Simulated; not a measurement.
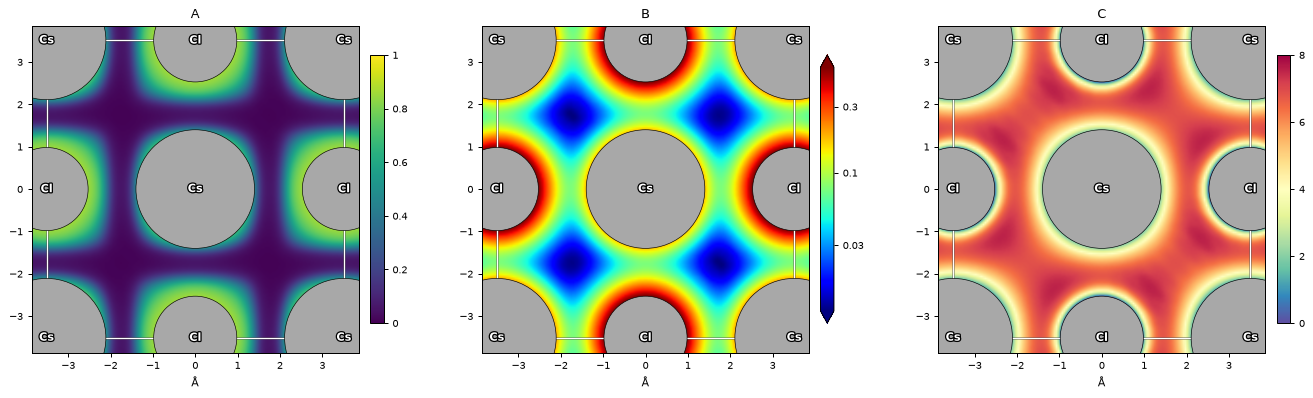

CsCl: 3 fields on the (001) plane of the conventional cell, with unlabelled colour scales. Grey discs cover the atomic cores.

Space group Fm-3m.

Level of theory: DFT LDA, scalar-relativistic, plane waves, PAW.

Input file:

```
crystal:
  lattice:
    - [0.0, 3.51, 3.51]
    - [3.51, 0.0, 3.51]
    - [3.51, 3.51, 0.0]
  atoms:
    - { symbol: Cs, position: [0.0, 0.0, 0.0] }
    - { symbol: Cl, position: [0.5, 0.5, 0.5] }
basis:
  ecutwfc: 420
kpoints:
  mp_grid: { grid: [6, 6, 6] }
hamiltonian:
  xc: lda
scf:
  occupations: { method: gaussian, width: 0.05 }
output:
  forces: true
  stress: true
  eigenvalues: true
  write_density: true
  write_potential: true
  elf: true
  volumetric_format: npy
```

Launched as:

```sh
dft run input.yaml --threads 1 --pin off --max-ram 2560MiB --backend cpu --events-out ev --progress --plain --runs-dir out
```

Below, planes, directions and counts refer to the conventional cell (a = 7.02 Å, b = 7.02 Å, c = 7.02 Å, α = 90.00°, β = 90.00°, γ = 90.00°).

> Match the panels to the quantities (electron localisation function, electrostatic potential energy of an electron and valence pseudo-density).

Panel A: electron localisation function. Panel B: valence pseudo-density. Panel C: electrostatic potential energy of an electron (low next to the atoms, rising into the space between them). From the grid: Cs–Cl (3.51 Å): the density is about 0.08 e/Å³ at the midpoint; the ELF is about 0.05 at the midpoint (an ionic contact with no shared pair).

A run of the LDA single point behind this (2 atoms in its input) took 2.7 s of wall time on one thread of Arm Neoverse N1, with a peak memory of 0.3 GiB. The host was shared, and the program was a development build.
